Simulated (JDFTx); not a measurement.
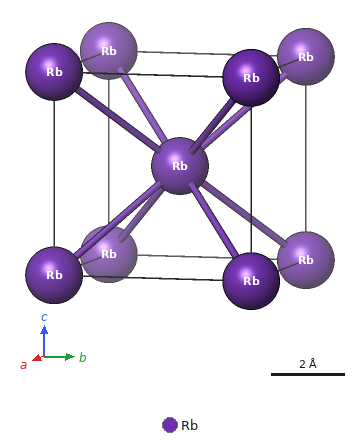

**Figure 1.** The input geometry (ball-and-stick view of the cell 2 times as large as that of the calculation, set on its symmetry axes, seen slightly off an axis). An atom can appear more than once, as a periodic image.

## Electronic-structure run of Rb

- system: Rb (Im-3m, 1 atom in the cell)
- method: Kohn-Sham DFT of a periodic cell, PBE, spin-orbit coupling, PseudoDojo-FR-PBE-0.4-standard, no spin polarisation (JDFTx 1.7.0 (patched build))

The structure derives from an entry of the Crystallography Open Database.

**The input**
```
include Rb.lattice
coords-type Lattice
include Rb.ionpos

ion-species pseudo/Rb.upf
elec-cutoff 24
elec-ex-corr gga-PBE
elec-smearing Fermi 0.0018374661
elec-n-bands 19
spintype spin-orbit
electronic-minimize nIterations 30 energyDiffThreshold 1e-06
davidson-band-ratio 1.3
forces-output-coords Cartesian
include path.kpoints
symmetries none
fix-electron-density run.$VAR

dump-name bands.$VAR
dump End Ecomponents EigStats BandEigs Kpoints Forces
```

**File Rb.lattice**
```
lattice \
   -5.2959574643     5.2959574643     5.2959574643 \
    5.2959574643    -5.2959574643     5.2959574643 \
    5.2959574643     5.2959574643    -5.2959574643
```

**File Rb.ionpos**
```
ion Rb     0.0000000000     0.0000000000     0.0000000000 1
```

**File path.kpoints**
```
kpoint +0.0000000000 +0.0000000000 +0.0000000000 0.020000000000
kpoint +0.0500000000 -0.0500000000 +0.0500000000 0.020000000000
kpoint +0.1000000000 -0.1000000000 +0.1000000000 0.020000000000
kpoint +0.1500000000 -0.1500000000 +0.1500000000 0.020000000000
kpoint +0.2000000000 -0.2000000000 +0.2000000000 0.020000000000
kpoint +0.2500000000 -0.2500000000 +0.2500000000 0.020000000000
kpoint +0.3000000000 -0.3000000000 +0.3000000000 0.020000000000
kpoint +0.3500000000 -0.3500000000 +0.3500000000 0.020000000000
kpoint +0.4000000000 -0.4000000000 +0.4000000000 0.020000000000
kpoint +0.4500000000 -0.4500000000 +0.4500000000 0.020000000000
kpoint +0.5000000000 -0.5000000000 +0.5000000000 0.020000000000
kpoint +0.4285714286 -0.4285714286 +0.5000000000 0.020000000000
kpoint +0.3571428571 -0.3571428571 +0.5000000000 0.020000000000
kpoint +0.2857142857 -0.2857142857 +0.5000000000 0.020000000000
kpoint +0.2142857143 -0.2142857143 +0.5000000000 0.020000000000
kpoint +0.1428571429 -0.1428571429 +0.5000000000 0.020000000000
kpoint +0.0714285714 -0.0714285714 +0.5000000000 0.020000000000
kpoint +0.0000000000 +0.0000000000 +0.5000000000 0.020000000000
kpoint +0.0000000000 +0.0000000000 +0.4285714286 0.020000000000
kpoint +0.0000000000 +0.0000000000 +0.3571428571 0.020000000000
kpoint +0.0000000000 +0.0000000000 +0.2857142857 0.020000000000
kpoint +0.0000000000 +0.0000000000 +0.2142857143 0.020000000000
kpoint +0.0000000000 +0.0000000000 +0.1428571429 0.020000000000
kpoint +0.0000000000 +0.0000000000 +0.0714285714 0.020000000000
kpoint +0.0000000000 +0.0000000000 +0.0000000000 0.020000000000
kpoint +0.0277777778 +0.0277777778 +0.0277777778 0.020000000000
kpoint +0.0555555556 +0.0555555556 +0.0555555556 0.020000000000
kpoint +0.0833333333 +0.0833333333 +0.0833333333 0.020000000000
kpoint +0.1111111111 +0.1111111111 +0.1111111111 0.020000000000
kpoint +0.1388888889 +0.1388888889 +0.1388888889 0.020000000000
kpoint +0.1666666667 +0.1666666667 +0.1666666667 0.020000000000
kpoint +0.1944444444 +0.1944444444 +0.1944444444 0.020000000000
kpoint +0.2222222222 +0.2222222222 +0.2222222222 0.020000000000
kpoint +0.2500000000 +0.2500000000 +0.2500000000 0.020000000000
kpoint +0.2750000000 +0.1750000000 +0.2750000000 0.020000000000
kpoint +0.3000000000 +0.1000000000 +0.3000000000 0.020000000000
kpoint +0.3250000000 +0.0250000000 +0.3250000000 0.020000000000
kpoint +0.3500000000 -0.0500000000 +0.3500000000 0.020000000000
kpoint +0.3750000000 -0.1250000000 +0.3750000000 0.020000000000
kpoint +0.4000000000 -0.2000000000 +0.4000000000 0.020000000000
kpoint +0.4250000000 -0.2750000000 +0.4250000000 0.020000000000
kpoint +0.4500000000 -0.3500000000 +0.4500000000 0.020000000000
kpoint +0.4750000000 -0.4250000000 +0.4750000000 0.020000000000
kpoint +0.5000000000 -0.5000000000 +0.5000000000 0.020000000000
kpoint +0.2500000000 +0.2500000000 +0.2500000000 0.020000000000
kpoint +0.2000000000 +0.2000000000 +0.3000000000 0.020000000000
kpoint +0.1500000000 +0.1500000000 +0.3500000000 0.020000000000
kpoint +0.1000000000 +0.1000000000 +0.4000000000 0.020000000000
kpoint +0.0500000000 +0.0500000000 +0.4500000000 0.020000000000
kpoint +0.0000000000 +0.0000000000 +0.5000000000 0.020000000000
```

Run on 1 thread of AMD EPYC (Zen 3), 32 GiB of memory available, shared host.

Launched with:
```bash
jdftx -c 1 -i bands.in -o bands.out
```

**Log**
```
*************** JDFTx 1.7.0 (patched build) ***************

Input parsed successfully to the following command list (including defaults):
[... the input with its defaults ...]

---------- Initializing the Grid ----------
R =
[     -5.29596      5.29596      5.29596  ]
[      5.29596     -5.29596      5.29596  ]
[      5.29596      5.29596     -5.29596  ]
unit cell volume = 594.146
G =
[ 7.03117e-18   0.593206   0.593206  ]
[   0.593206 7.03117e-18   0.593206  ]
[   0.593206   0.593206 7.03117e-18  ]
Minimum fftbox size, Smin = [  44  44  44  ]
Chosen fftbox size, S = [  48  48  48  ]

---------- Exchange Correlation functional ----------
Initalized PBE GGA exchange.
Initalized PBE GGA correlation.

---------- Setting up pseudopotentials ----------
Width of ionic core gaussian charges (only for fluid interactions / plotting) set to 0

Reading pseudopotential file 'pseudo/Rb.upf':
  'Rb' pseudopotential, 'PBE' functional
  Generated using ONCVPSP code by D. R. Hamann
  9 valence electrons, 4 orbitals, 10 projectors, 1001 radial grid points, with lMax = 2
    4S    l: 0   occupation:  2.0   eigenvalue: -1.171614
    4P    l: 1   occupation:  4.0   eigenvalue: -0.576145
    4P    l: 1   occupation:  2.0   eigenvalue: -0.608433
    5S    l: 0   occupation:  1.0   eigenvalue: -0.082002
  WARNING: large normalization error in atomic orbital 2s (integral: 0.975310).
  Core radius for overlap checks: 1.85 bohrs.

Initialized 1 species with 1 total atoms.

Folded 50 k-points by 1x1x1 to 50 k-points.

---------- Setting up k-points, bands, fillings ----------
No reducable k-points.
Computing the number of bands and number of electrons
Calculating initial fillings.
nElectrons:   9.000000   nBands: 19   nStates: 50

----- Setting up reduced wavefunction bases (one per k-point) -----
average nbasis = 3339.540 , ideal nbasis = 3336.601

---------- Setting up ewald sum ----------
Optimum gaussian width for ewald sums = 3.306682 bohr.
Real space sum over 2197 unit cells with max indices [  6  6  6  ]
Reciprocal space sum over 2197 terms with max indices [  6  6  6  ]

---------- Allocating electronic variables ----------
Reading n from file 'run.n' ... done
Initializing wave functions:  linear combination of atomic orbitals
Note: number of bands (19) exceeds available atomic orbitals (10)

----------- Band structure minimization -------------
Minimization will be done independently for each quantum number.

---- Minimization of quantum number:     0  [ +0.0000000 +0.0000000 +0.0000000 ]  0.020000000 ----
BandDavidson: Iter:   0  Eband: -0.010987676456255
BandDavidson: Iter:   1  Eband: -0.030189090047739  dEband: -1.920141e-02
BandDavidson: Iter:   2  Eband: -0.039696367315609  dEband: -9.507277e-03
BandDavidson: Iter:   3  Eband: -0.043550638521787  dEband: -3.854271e-03
[... 811 lines of inner loops ...]
BandDavidson: Iter:  11  Eband: -0.046788756359806  dEband: -1.676708e-06
BandDavidson: Iter:  12  Eband: -0.046789755282896  dEband: -9.989231e-07
BandDavidson: Converged (dEband<1.000000e-06)
	FillingsUpdate:  mu: +0.092581519  nElectrons: 9.000000
WARNING: these k-points are no uniform mesh, so that mu and the fillings of partly filled bands are only those of these points: take mu from the calculation that made the density or potential.

Dumping 'bands.eigStats' ...
	eMin: -0.983323 at state 0 ( [ +0.000000 +0.000000 +0.000000 ] spin 0 )
	HOMO: +0.090824 at state 31 ( [ +0.194444 +0.194444 +0.194444 ] spin 0 )
	mu  : +0.092582
	LUMO: +0.094278 at state 7 ( [ +0.350000 -0.350000 +0.350000 ] spin 0 )
	eMax: +0.300323 at state 15 ( [ +0.142857 -0.142857 +0.500000 ] spin 0 )
	HOMO-LUMO gap: +0.003454
	Optical gap  : +0.019069 at state 16 ( [ +0.071429 -0.071429 +0.500000 ] spin 0 )
Done!
```

**Key numbers**

```json
{"quantity": "outcome", "value": "converged"}
{"quantity": "space group (tolerance 0.01 Å)", "value": "Im-3m (229)"}
{"quantity": "electrons treated", "value": "9"}
{"quantity": "gap on the band path", "value": "0.00 eV"}
{"quantity": "wall time", "value": "77 s"}
{"quantity": "peak memory", "value": "0.17 GiB"}
```

**Remarks**

Notes on the run: WARNING: large normalization error in atomic orbital 2s (integral: 0.975310).
